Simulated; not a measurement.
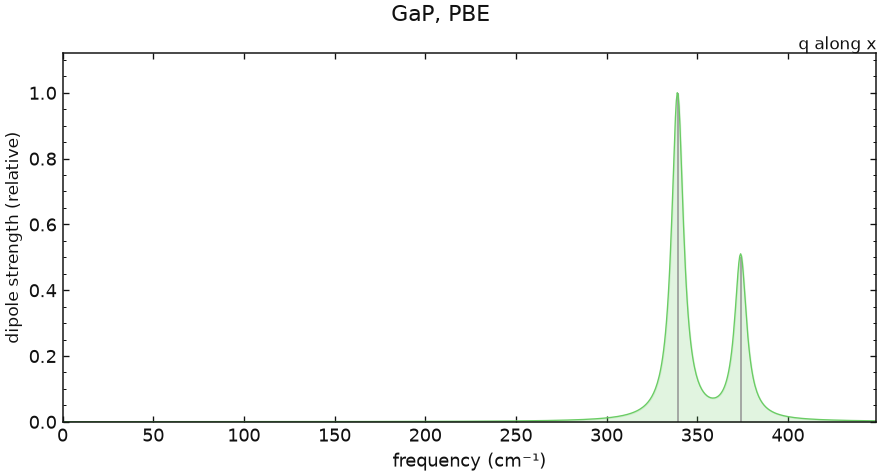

Computed with an electronic-structure code: optical phonons of an insulator on the approach to the zone centre along x, y and z with the field of polar modes, imaginary frequencies are negative; plane waves with PAW datasets. Level: PBE, no spin polarisation.

wave cutoff 420 eV; k mesh 8×8×8; occupations fixed; pressure −1 GPa.

Starting cell:
```xyz
2
Lattice="0.0000 2.7653 2.7653 2.7653 0.0000 2.7653 2.7653 2.7653 0.0000" Properties=species:S:1:pos:R:3 pbc="T T T"
Ga    0.0000    0.0000    0.0000
P     4.1479    4.1479    4.1479
```

Polar optical modes, transverse and longitudinal, approaching the zone centre along x for GaP, space group F-43m (No. 216). Lines are broadened by Lorentzians of 8 cm⁻¹ full width; the spectrum is scaled to its strongest line.

The transverse (TO, twofold) lines lie at 339.1 and the longitudinal (LO) ones at 373.9 cm⁻¹, the same along x, y and z by the cubic symmetry.

Limits of the calculation: response not fully shown to be converged on the k mesh.

Timing: the PBE phonon run behind this took 52 s of wall time on one thread of Arm Neoverse V2, with a peak memory of 0.53 GiB. The command was `dft run input.yaml --threads 1 --pin off --max-ram 3072MiB --backend cpu --events-out ev --progress --plain --runs-dir out`. The host was shared with other jobs. The program was a development build.
